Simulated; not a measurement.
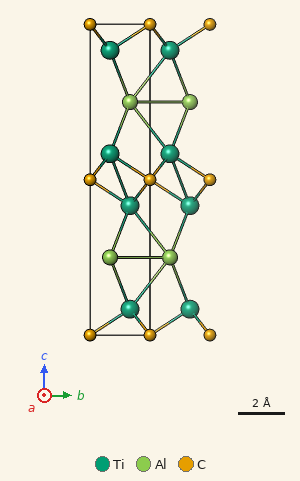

Crystalline Ti$_{2}$AlC (P6_3/mmc): the cell is strained in shear in the yz plane, with the atoms kept at their fractional coordinates. x, y and z are the Cartesian axes of the input. The picture shows the reference cell. Style: ball-and-stick. Shown: the cell of the calculation, repeated 2 × 2 × 1 with one cell outlined, along the a axis.

These are results of DFT r2SCAN, scalar-relativistic, plane waves, PAW, not measurements. Settings: plane-wave cutoff 500 eV; k-point mesh 12 × 12 × 4; occupations gaussian; smearing width 0.15 eV; no spin polarisation. Energies (free energies at the smearing named) are counted from the relaxed crystal.

Input
```yaml
crystal:
  lattice:
    - [3.0547420214, 0.0, 0.0]
    - [-1.5273710107, 2.6454841926, 0.0]
    - [0.0, 0.0, 13.7182337041]
  atoms:
    - { symbol: Ti, position: [0.3333333333, 0.6666666667, 0.0834562196] }
    - { symbol: Ti, position: [0.6666666667, 0.3333333333, 0.5834562196] }
    - { symbol: Ti, position: [0.6666666667, 0.3333333333, 0.9165437804] }
    - { symbol: Ti, position: [0.3333333333, 0.6666666667, 0.4165437804] }
    - { symbol: Al, position: [0.3333333333, 0.6666666667, 0.75] }
    - { symbol: Al, position: [0.6666666667, 0.3333333333, 0.25] }
    - { symbol: C, position: [0.0, 0.0, 0.0] }
    - { symbol: C, position: [0.0, 0.0, 0.5] }
basis:
  ecutwfc: 500
kpoints:
  mp_grid: { grid: [12, 12, 4] }
hamiltonian:
  xc: r2scan
scf:
  occupations: { method: gaussian, width: 0.15 }
output:
  forces: true
  stress: true
  eigenvalues: true
  write_density: true
  write_potential: true
  elf: true
  volumetric_format: npy
```

Launched with:
```bash
dft run input.yaml --threads 2 --pin off --max-ram 5120MiB --backend cpu --events-out ev --progress --plain --runs-dir out
```

Give the energy at each point (the strain: −0.0600, −0.0450, −0.0300, −0.0150, 0.0000, 0.0150, 0.0300, 0.0375, 0.0450, 0.0525, 0.0600).

```tsv
engineering shear strain	energy change (meV/atom)
−0.0600	24.1
−0.0450	13.5
−0.0300	6.0
−0.0150	1.5
0.0000	0.0
0.0150	1.5
0.0300	6.0
0.0375	9.4
0.0450	13.5
0.0525	18.4
0.0600	24.1
```

Points that are alike by symmetry were computed once.

The lowest computed point lies at the strain 0.00 (0.0 meV/atom). At the ends of the scan the energy is 24.1 meV/atom (−0.06) and 24.1 meV/atom (0.06). The curvature at zero strain, (1/V) d²E/dε², is about 150 GPa; it is C₄₄ with clamped ions. The distortion takes the space group from P6_3/mmc to C2/m. At the strain −0.06 the cell of the drawing goes b 3.055 → 3.056 Å, c 13.718 → 13.724 Å, α 90.0° → 93.0°.

The computed profile (hollow markers are points alike by symmetry):

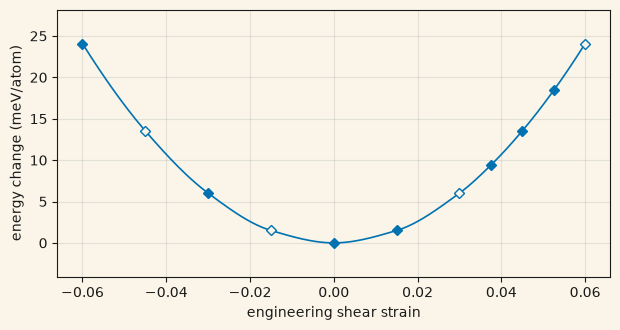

Time and hardware: 7 of the runs behind this (r2SCAN single point; inputs of 8 atoms) took 18 to 51 s of wall time each (median 45 s), on 2 threads of AMD EPYC 7R43 (Zen 3) or Arm Neoverse V2. The hosts were shared, and the program was a development build.
